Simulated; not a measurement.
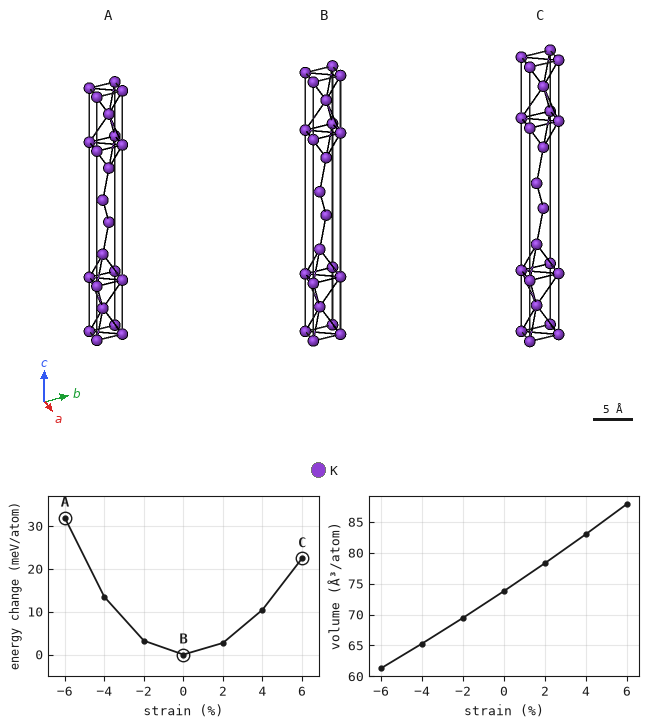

Members of a series of calculations on solid K (set up in R-3m), marked on the first curve. A ball-and-stick model of the cell of the calculation, seen slightly off an axis.

The calculation used DFT PBE, scalar-relativistic, plane waves, PAW. Set-up: plane-wave cutoff 420 eV; k-point mesh 9 × 9 × 1; occupations gaussian; smearing width 0.1 eV; no spin polarisation.

Question: Describe the series.

Answer: Equal strain along all axes, cell held, atoms relaxed. A (strain −6.0 %): energy change 32.0 meV/atom, volume 61.31 Å³ per atom. B (strain 0.0 %): energy change 0.0 meV/atom, volume 73.82 Å³ per atom. C (strain 6.0 %): energy change 22.5 meV/atom, volume 87.92 Å³ per atom. The rest compares A with C. The drawn cell changes as follows: a = b 4.436 → 5.003 Å (+12.8 %), c 32.377 → 36.510 Å (+12.8 %); the volume changes by +43.4 %. Near-neighbour distances before and after: K–K 4.436 → 5.003 Å, K–K 4.416 → 4.979 Å.

Wall time of the runs with 9 atoms in the input, where recorded: PBE single point, 22 s; PBE relaxation (6 runs), 36 to 51 s each. They ran on one thread (processor not recorded). Each time covers all that its run computed. The program was a development build.
